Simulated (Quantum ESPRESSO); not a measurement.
**Energy of MnPd along an even scaling of the cell**

System: MnPd (2 atoms in the cell).
Method: Kohn-Sham DFT of a periodic cell, LDA, GBRV 1.5 LDA, spin-polarised (Quantum ESPRESSO 7.5).

The 7 runs differ only in the geometry, by an even scaling of the cell at fixed fractional positions. The structure derives from a Materials Project entry.

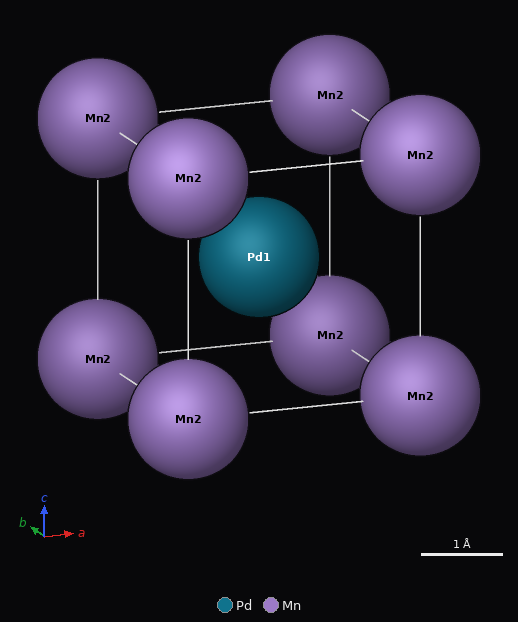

Figure 1. The structure of run 4 (spheres-only view of the cell of the calculation, seen slightly off an axis; atoms are numbered from 1 in the order of the input). An atom can appear more than once, as a periodic image.

### Input of run 4
```
&CONTROL
  calculation = 'scf'
  prefix = 'pwscf'
  outdir = './tmp'
  pseudo_dir = './pseudo'
  tstress = .true.
  disk_io = 'nowf'
/
&SYSTEM
  ibrav = 0
  nat = 2
  ntyp = 2
  ecutwfc = 45
  ecutrho = 360
  nbnd = 26
  occupations = 'smearing'
  smearing = 'fd'
  degauss = 0.00367493
  nspin = 2
  starting_magnetization(1) = 0
  starting_magnetization(2) = 0.2667
/
&ELECTRONS
  conv_thr = 4d-10
  electron_maxstep = 120
  mixing_beta = 0.3
/
ATOMIC_SPECIES
Pd   106.4200 pd_lda_v1.4.uspp.F.UPF
Mn    54.9380 mn_lda_v1.5.uspp.F.UPF
CELL_PARAMETERS angstrom
   3.1101250800    0.0000000000    0.0000000000
   0.0000000000    3.1101250800    0.0000000000
   0.0000000000    0.0000000000    3.1101250800
ATOMIC_POSITIONS crystal
Pd     0.5000000000    0.5000000000    0.5000000000
Mn     0.0000000000    0.0000000000    0.0000000000
K_POINTS automatic
9 9 9 0 0 0
```

Command:
```bash
OMP_NUM_THREADS=1 mpirun -n 2 pw.x -nk 2 -in pw.in > pw.out
```

Run 3 differs from it as follows:
```diff
-   3.1101250800    0.0000000000    0.0000000000
-   0.0000000000    3.1101250800    0.0000000000
-   0.0000000000    0.0000000000    3.1101250800
+   3.0892511284    0.0000000000    0.0000000000
+   0.0000000000    3.0892511284    0.0000000000
+   0.0000000000    0.0000000000    3.0892511284
```

### Results, with one run withheld

```tsv
run	volume per atom (Å³)	free energy per atom, from the lowest run given (meV)	pressure (GPa)
1	14.139	0.00	−3.36
2	14.440	8.76	−6.65
3	14.741	?	?
4	15.042	42.95	−12.04
5	15.343	66.99	−14.19
6	15.644	94.72	−16.01
7	15.944	125.62	−17.56
```

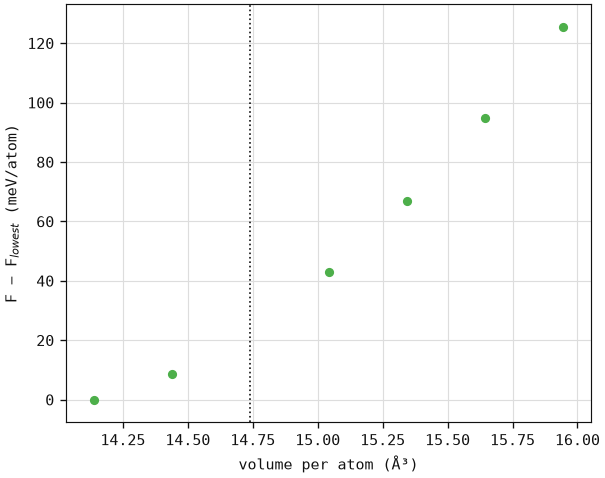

Figure 2. Free energy per atom of the runs given; the dotted line marks run 3.

Estimate the energy of run 3 from the others.

A cubic polynomial in V^(−2/3) (the Birch–Murnaghan form), fitted to the 6 runs given, misses them by at most 0.02 meV per atom. With x = V^(−2/3) − 0.16391 Å⁻², it reads F = 44.972 − 10224 x + 5.2925e+05 x² + 2.7069e+06 x³ (meV per atom). At run 3 it gives 23.33 meV per atom, and the run itself gives 23.34. The slope of the fit gives a pressure −dF/dV of −9.17 GPa there, and the run prints −9.53 GPa. The two needn't agree exactly: the fit is approximate, and the printed stress carries an error of its own. The fit has no minimum inside this range.

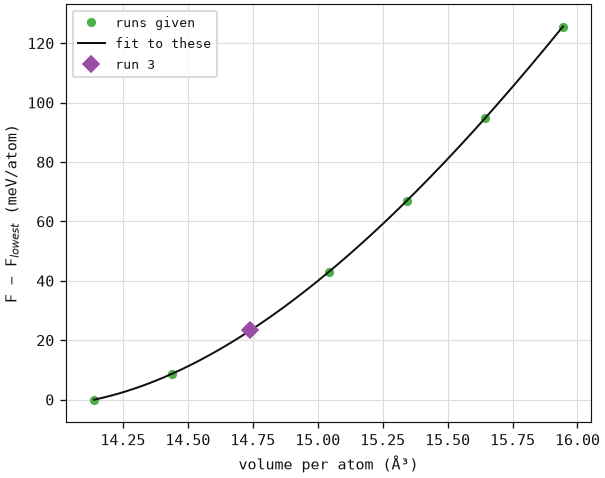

Figure 3. The fit and the withheld run.

### Some lines of the output (run 3)
```
[...]
     total energy              =    -409.50532357 Ry
     total energy              =    -409.95839923 Ry
     total energy              =    -409.97407711 Ry
     total energy              =    -409.97654312 Ry
     total energy              =    -409.97686268 Ry
     total energy              =    -409.97689738 Ry
     total energy              =    -409.97690678 Ry
     total energy              =    -409.97690762 Ry
     total energy              =    -409.97690818 Ry
     the Fermi energy is    16.7381 ev
!    total energy              =    -409.97690818 Ry
     The total energy is F=E-TS. E is the sum of the following terms:
     Computing stress (Cartesian axis) and pressure
          total   stress  (Ry/bohr**3)                   (kbar)     P=      -95.34
```

Notes on the run: negative rho.

Cost: 7 timed runs behind this (LDA single point; inputs of 2 atoms) took 8.3 to 9.5 s of wall time each (median 8.7 s), on 2 MPI ranks of Intel Xeon 6975P-C (Granite Rapids). The hosts were shared with other jobs.
